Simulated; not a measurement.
# BaZrS$_{3}$: what the fields show

Input file:

```
crystal:
  lattice:
    - [7.1629349776, 0.0, 0.0]
    - [0.0, 10.0302164411, 0.0]
    - [0.0, 0.0, 7.0308119456]
  atoms:
    - { symbol: Ba, position: [0.051392561, 0.25, 0.0111589351] }
    - { symbol: Ba, position: [0.448607439, 0.75, 0.5111589351] }
    - { symbol: Ba, position: [0.551392561, 0.25, 0.4888410649] }
    - { symbol: Ba, position: [0.948607439, 0.75, 0.9888410649] }
    - { symbol: Zr, position: [0.0, 0.0, 0.5] }
    - { symbol: Zr, position: [0.5, 0.0, 0.0] }
    - { symbol: Zr, position: [0.5, 0.5, 0.0] }
    - { symbol: Zr, position: [0.0, 0.5, 0.5] }
    - { symbol: S, position: [0.992938902, 0.25, 0.5649314192] }
    - { symbol: S, position: [0.507061098, 0.75, 0.0649314192] }
    - { symbol: S, position: [0.492938902, 0.25, 0.9350685808] }
    - { symbol: S, position: [0.007061098, 0.75, 0.4350685808] }
    - { symbol: S, position: [0.2102229344, 0.9658681325, 0.7899512706] }
    - { symbol: S, position: [0.2897770656, 0.0341318675, 0.2899512706] }
    - { symbol: S, position: [0.7102229344, 0.5341318675, 0.7100487294] }
    - { symbol: S, position: [0.7897770656, 0.4658681325, 0.2100487294] }
    - { symbol: S, position: [0.7897770656, 0.0341318675, 0.2100487294] }
    - { symbol: S, position: [0.7102229344, 0.9658681325, 0.7100487294] }
    - { symbol: S, position: [0.2897770656, 0.4658681325, 0.2899512706] }
    - { symbol: S, position: [0.2102229344, 0.5341318675, 0.7899512706] }
basis:
  ecutwfc: 420
kpoints:
  mp_grid: { grid: [4, 4, 4] }
  band_path:
    path:
      - [[0.0, 0.0, 0.0], [0.5, 0.0, 0.0], [0.5, 0.5, 0.0], [0.0, 0.5, 0.0], [0.0, 0.0, 0.0], [0.0, 0.0, 0.5], [0.5, 0.0, 0.5], [0.5, 0.5, 0.5], [0.0, 0.5, 0.5], [0.0, 0.0, 0.5]]
      - [[0.5, 0.0, 0.0], [0.5, 0.0, 0.5]]
      - [[0.0, 0.5, 0.0], [0.0, 0.5, 0.5]]
      - [[0.5, 0.5, 0.0], [0.5, 0.5, 0.5]]
    npoints: 10
hamiltonian:
  xc: pbe
scf:
  occupations: { method: gaussian, width: 0.02 }
  n_extra_bands: 50
output:
  forces: true
  stress: true
  eigenvalues: true
  populations: true
  dos: { projected: true, de: 0.02, nscf_kmesh: { grid: [6, 6, 6] } }
  bader: false
  write_density: true
  write_potential: true
  elf: true
  volumetric_format: npy
```

Run with:

```sh
dft run input.yaml --threads 8 --pin off --max-ram 22528MiB --backend cpu --events-out ev --progress --plain --runs-dir out
```

Below, planes, directions and counts refer to the conventional cell (a = 7.16 Å, b = 10.03 Å, c = 7.03 Å, α = 90.00°, β = 90.00°, γ = 90.00°).

Space group Pnma; a cell that goes back to a database of computed crystals (as listed there, or changed since), not necessarily the ambient phase.

Theory: DFT PBE, scalar-relativistic, plane waves, PAW.

The density is the valence pseudo-density of a PAW calculation; it isn't the true density close to the nuclei.

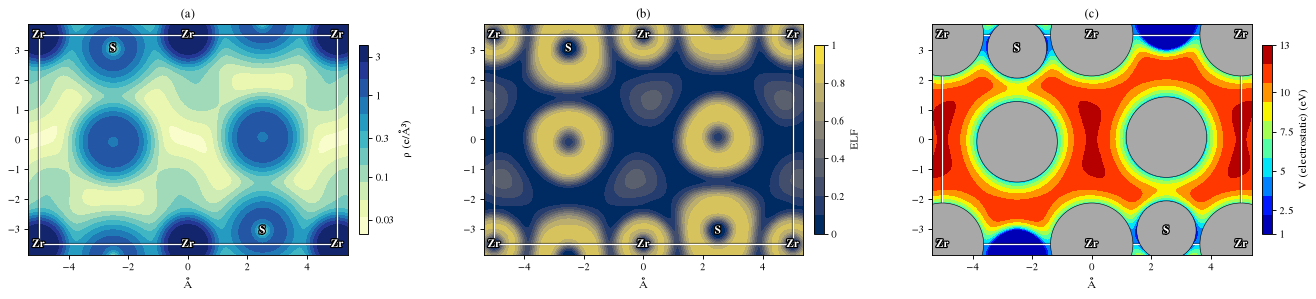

Figure 1. (a) valence pseudo-density; (b) electron localisation function; (c) electrostatic potential energy of an electron on the (100) plane of the conventional cell. Grey discs cover the atomic cores in the potential map.

Interpret the plot.

Answer. The section cuts through Zr and S sites.
Atoms just off the plane (Ba, 0.4 Å away) can leave unmarked features too.
Zr–S (2.55 Å): ρ is about 0.43 e/Å³ halfway; the ELF peaks at about 0.85 in the valence shell of S, 0.9 Å from its nucleus, and is about 0.35 at the midpoint.
Between the atoms the lowest density in this plane is 0.03 e/Å³.
The features right at Zr lie inside the PAW spheres, where the map follows smoothed inner orbitals and isn't to be read closely.
Outside the cores the potential energy rises away from the atoms and is highest about 1.7 Å from the nearest atoms; its zero is arbitrary.

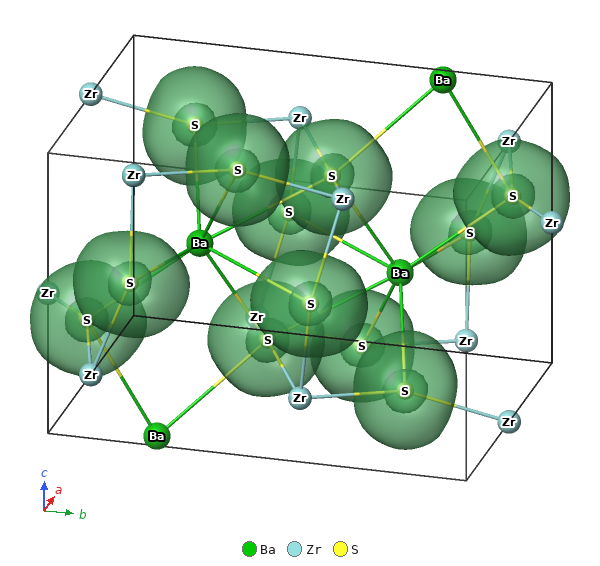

Figure 2. Isosurface of the electron localisation function at 0.65 (green), seen at an oblique angle. Core shells and regions of very low density are left out. Sticks mark near contacts.

Where are the electrons localised?

Answer. At this value the surface marks out twelve regions wrapped around S (the valence shell of each), counted in one cell of 20 atoms. Any copies at cell faces, edges or corners count once. Profiles from the grid: Ba–S (3.17 Å): the ELF peaks at about 0.90 in the valence shell of S, 0.9 Å from its nucleus, and drops to about 0.10 between the two atoms; a closed-shell, largely ionic contact.

Does the calculation give a band gap?

Answer. It is gapped, with a Kohn–Sham gap of 1.1 eV on the k-point mesh (the band edges may lie off the mesh, which would make the gap smaller).

The PBE single point behind this (20 atoms in its input) took 84 s on 8 threads of Intel Xeon Platinum 8259CL (Skylake/Cascade Lake), with a peak memory of 5.7 GiB. The host was shared with other jobs. The program was a development build.
